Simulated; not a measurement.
## GaFe3 in space group Fm-3m: the states at the Fermi level

Input

```yaml
crystal:
  lattice:
    - [0.0, 2.891594, 2.891594]
    - [2.891594, 0.0, 2.891594]
    - [2.891594, 2.891594, 0.0]
  atoms:
    - { symbol: Ga, position: [0.0, 0.0, 0.0] }
    - { symbol: Fe, position: [0.5, 0.5, 0.5], spin: 4.0 }
    - { symbol: Fe, position: [0.75, 0.75, 0.75], spin: 4.0 }
    - { symbol: Fe, position: [0.25, 0.25, 0.25], spin: 4.0 }
basis:
  ecutwfc: 420
kpoints:
  mp_grid: { grid: [12, 12, 12] }
hamiltonian:
  xc: lda
scf:
  occupations: { method: gaussian, width: 0.05 }
output:
  forces: true
  eigenvalues: true
  eigenstates:
    nscf_kmesh: { grid: [34, 34, 34] }
    top_band: c6
    de_dk: true
    localisation: true
  stress: true
  populations: true
checkpoint:
  write: ck
  compress: false
  write_wavefunctions: false
  write_every: 100000
magnetization:
  spin_polarized: true
```

Launched as:

```sh
dft run input.yaml --threads 1 --pin off --max-ram 3072MiB --backend cpu --events-out ev --progress --plain --runs-dir out
```

Theory: DFT LDA, scalar-relativistic, plane waves, PAW; levels and slopes on a dense k mesh at the converged density. Collinear spin polarisation. Mesh 34×34×34, interpolated with the band slopes. The geometry was not relaxed (residual pressure −18 GPa). Sheets, masses and frequencies are those of this strained cell. The cell comes from a database of computed structures, not from a measurement.

## 1. The sheets

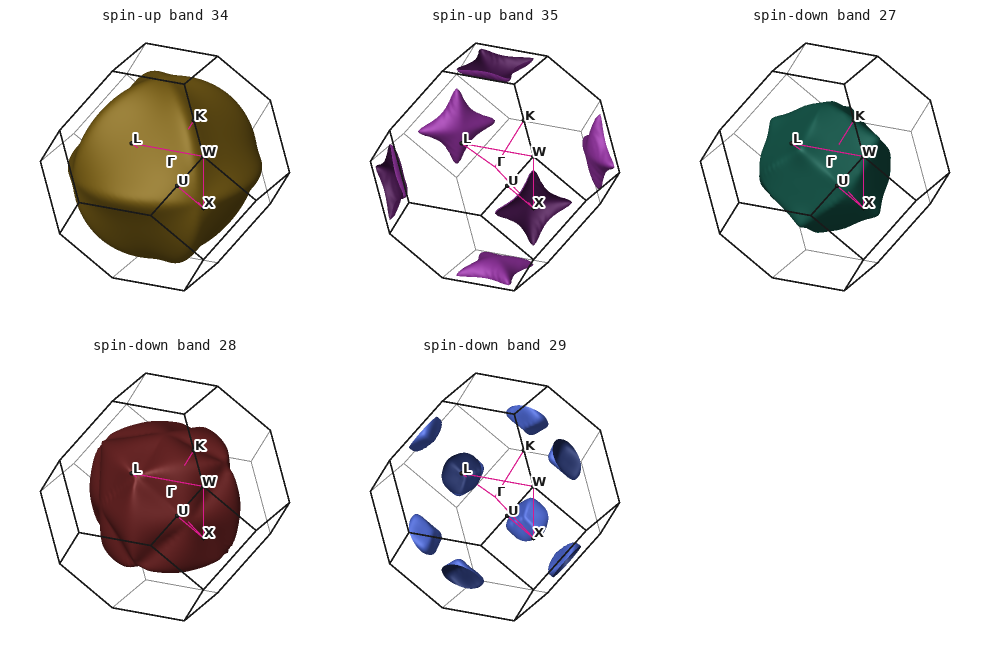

Fermi surface of this crystal. Each panel holds one band. The brighter face of a sheet looks towards empty states.

Question: What does each sheet look like, and where are the electron and hole pockets?

Answer: Five bands cross the Fermi level; this is a three-dimensional metal.

Spin-up band 34: one hole pocket centred at Γ (54 % of the zone).
Spin-up band 35: three electron pockets centred at X (each 0.82 % of the zone).
Spin-down band 27: one hole pocket centred at Γ (18 % of the zone).
Spin-down band 28: one hole pocket centred at Γ (32 % of the zone).
Spin-down band 29: four electron pockets centred at L (each 0.37 % of the zone).
A pocket cut by a face of the zone is counted once with the part on the opposite face.

## 2. The two spins

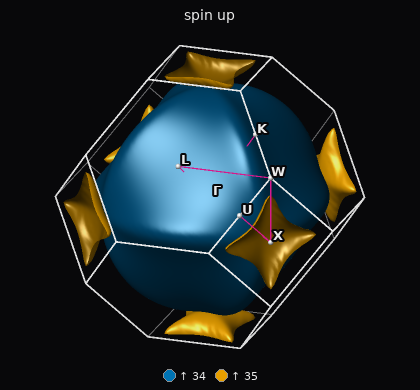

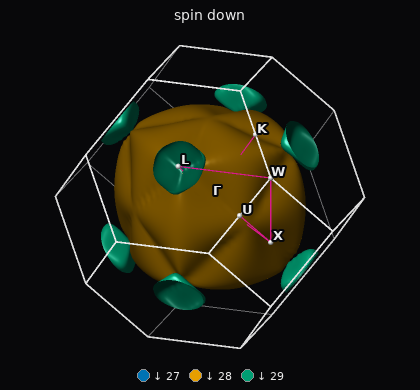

Spin-resolved Fermi surfaces of this crystal; the net moment is 6.0 μB per cell, and spin up is the majority channel.

Question: How do the two spin channels differ at the Fermi level?

Answer: Spin up has two and spin down three bands crossing, with 0.67 and 1.8 states/eV per cell, so (N↑ − N↓)/(N↑ + N↓) = −0.47.

## 3. Weight on the atoms

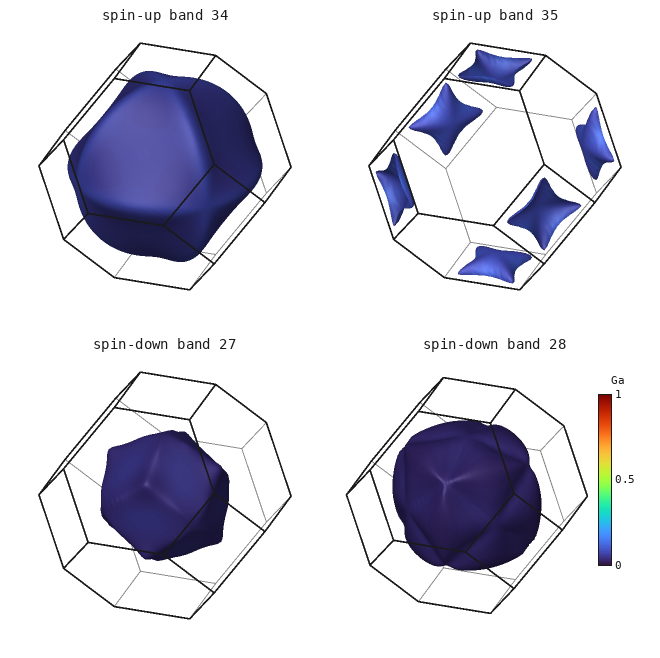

Fermi surface of this crystal (the four sheets of greatest area among five bands), coloured by the weight of the states on Ga (Voronoi cells).

Question: On which elements do the states at the Fermi level lie?

Answer: Spin-up band 34: Fe (94 %); Ga holds 6 %. Spin-up band 35: Fe (91 %) and Ga (9 %). Spin-down band 27: Fe (95 %); Ga holds 5 %. Spin-down band 28: almost wholly on Fe; Ga holds 4 %.

## 4. Speeds

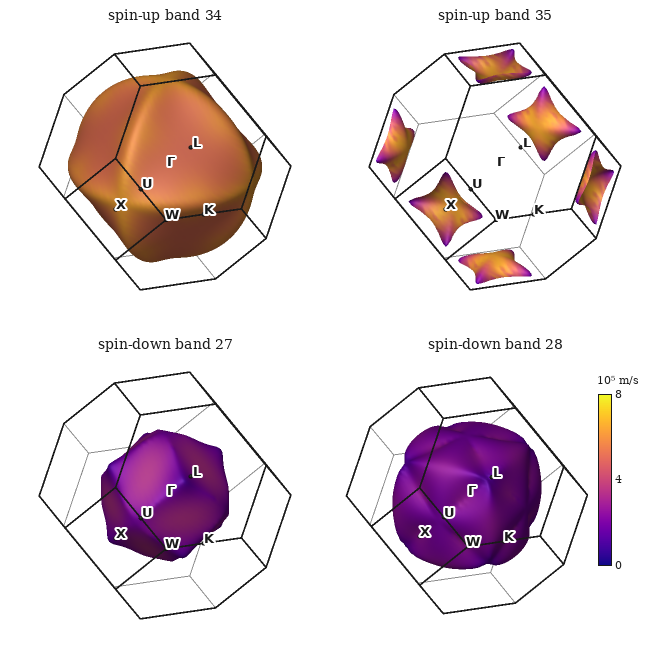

Fermi surface of this crystal (the four sheets of greatest area among five bands), coloured by the Fermi speed.

Question: How fast are the electrons on each sheet?

Answer: Spin-up band 34: 5.1 to 6.3 × 10⁵ m/s over most of the sheet, 5.6 × 10⁵ m/s on average over states. Spin-up band 35: 2.8 to 6.5 × 10⁵ m/s over most of the sheet, 4.6 × 10⁵ m/s on average over states. Spin-down band 27: 1.7 to 3.3 × 10⁵ m/s over most of the sheet, 2.5 × 10⁵ m/s on average over states. Spin-down band 28: 1.6 to 2.6 × 10⁵ m/s over most of the sheet, 2.2 × 10⁵ m/s on average over states.

Question: Which of these bands adds most to the density of states at the Fermi level?

Answer: Spin-down band 28, with 0.95 of 2.5 states/eV per cell.

## 5. Cuts and bands

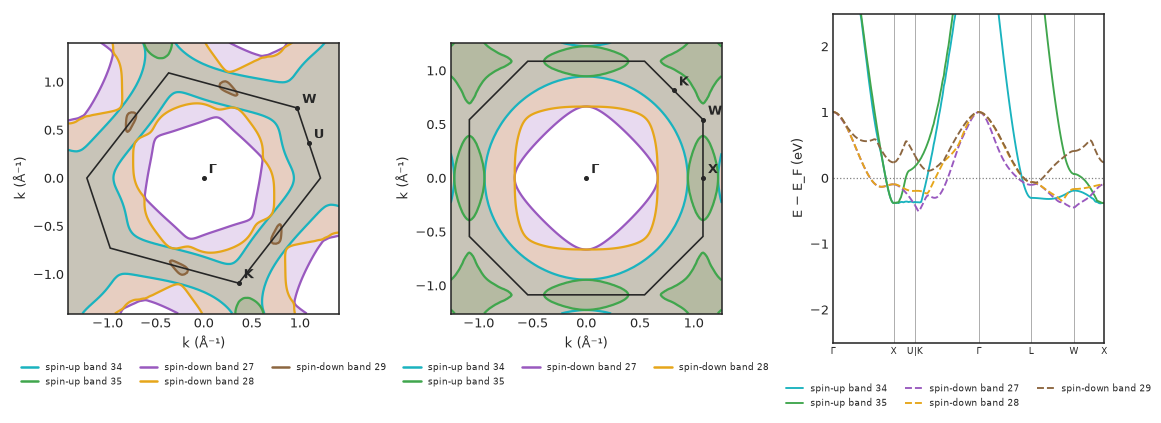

This crystal: cuts through the Fermi surface in the plane through Γ, W and U and the plane through Γ, X and W, filled states shaded, and the bands that cross the Fermi level.

Question: For each band, read its level at the labelled points (eV from the Fermi level).

Answer:
```json
{"band": "spin-up band 34", "Γ": "above", "X": "−0.38", "L": "−0.30"}
{"band": "spin-up band 35", "Γ": "above", "X": "−0.38", "L": "above"}
{"band": "spin-down band 27", "Γ": "+1.00", "X": "−0.09", "L": "−0.10"}
{"band": "spin-down band 28", "Γ": "+1.00", "X": "−0.09", "L": "−0.06"}
{"band": "spin-down band 29", "Γ": "+1.00", "X": "+0.24", "L": "−0.06"}
```

Negative values are filled states; "above" and "below" lie outside the plotted window.

The run ends with a net moment of 6.0 μB a cell, the order reached from its starting moments, not necessarily the lowest. Necks and pockets thinner than about two mesh steps aren't resolved, so separate pockets may in truth be joined.

Cost: 3.3 min on 1 thread of Arm Neoverse V1 (shared host), peak memory 1.6 GiB.
